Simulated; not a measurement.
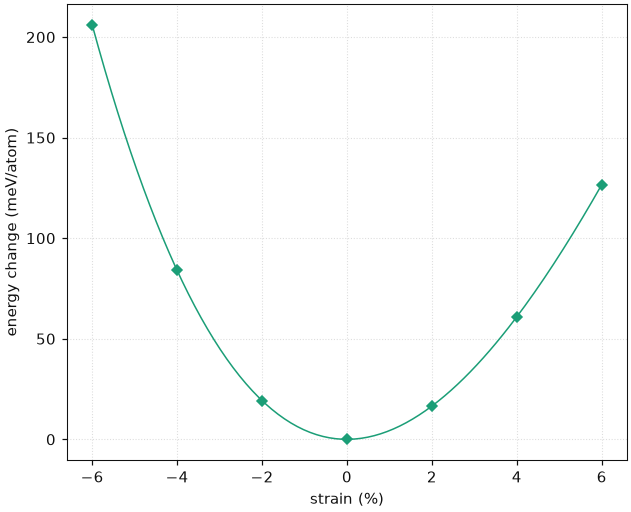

The plot gives the computed energy change against strain.

Computed with an electronic-structure code: energy, stress and cell of a relaxed crystal along a series of strains, atoms and what the cell freedom names relaxed within the symmetry; stress is positive in compression; plane waves with PAW datasets, Γ-centred k mesh; energies extrapolated to zero smearing. Level: r2SCAN, no spin polarisation.

For which of these solids was it computed?
A. SbAs, R-3m (No. 166), 24.4 Å³/atom, strain kind biaxial ab
B. BaAu₂, P6/mmm (No. 191), 28.4 Å³/atom, strain kind isotropic
C. ZnNi, P4/mmm (No. 123), 11.6 Å³/atom, strain kind uniaxial c

Answer. B, BaAu₂: energy change from 0 meV/atom to 206 meV/atom. The others give: SbAs, energy change from 0.00 meV/atom to 55.03 meV/atom; ZnNi, energy change from 0.00 meV/atom to 2.17 meV/atom.

For SbAs, limits of the calculation: given cell holds a small stress on this mesh.

For ZnNi, limits of the calculation: no spin polarisation, a magnetic state may lie lower.

Wall times with 2 to 6 atoms in the input: r2SCAN single point (9 runs), 35 s to 1.8 min each; r2SCAN cell relaxation (11 runs), 2 to 4.3 min each. They ran on one thread of Arm Neoverse N1 or Arm Neoverse V2. Each time covers all that its run computed. The hosts were shared, and the program was a development build.
